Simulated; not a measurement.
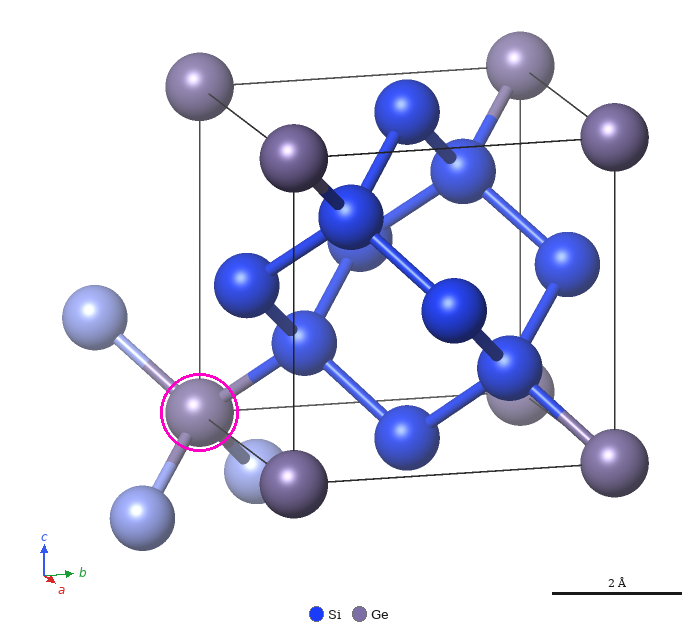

An orthographic ball-and-stick view of the structure, slightly off an axis. The lines enclose the conventional unit cell; boundary atoms appear with their images. The neighbours of the ringed atom that lie outside the box are added in fainter colours.

Pairs joined by sticks: Ge–Si up to 2.86 Å, Si–Si up to 2.58 Å (cut-off distances).

### What ratio of elements does the structure have?

Si7Ge. The cell holds 7 Si, 1 Ge, counting shared atoms by their share.

### Name the atom inside the ring and give its neighbours.

It is the only germanium atom in the cell, bonded to four Si in a tetrahedral arrangement at about 2.3 Å.

### Which of the Bravais lattices applies?

Primitive cubic.

### What extended units do the bonds make?

The bonds build a three-dimensional framework.

Provenance: a structure listed in the Materials Project. The cell was then strained or its atoms displaced on purpose. It was run through an electronic-structure code as a DFT input.

At this level of theory the run's own cell isn't at rest (compressed, at 20 GPa), so its distances can differ from those at equilibrium, the more so the softer the solid.

Time and hardware: the r2SCAN single point behind this (8 atoms in its input) took 8.2 s (wall time) on 2 threads of Arm Neoverse V2, with a peak memory of 0.6 GiB. Launch command: `dft run input.yaml --threads 2 --pin off --max-ram 5120MiB --backend cpu --events-out ev --progress --plain --runs-dir out`. The host was shared, so the time is rough. The program was a development build.
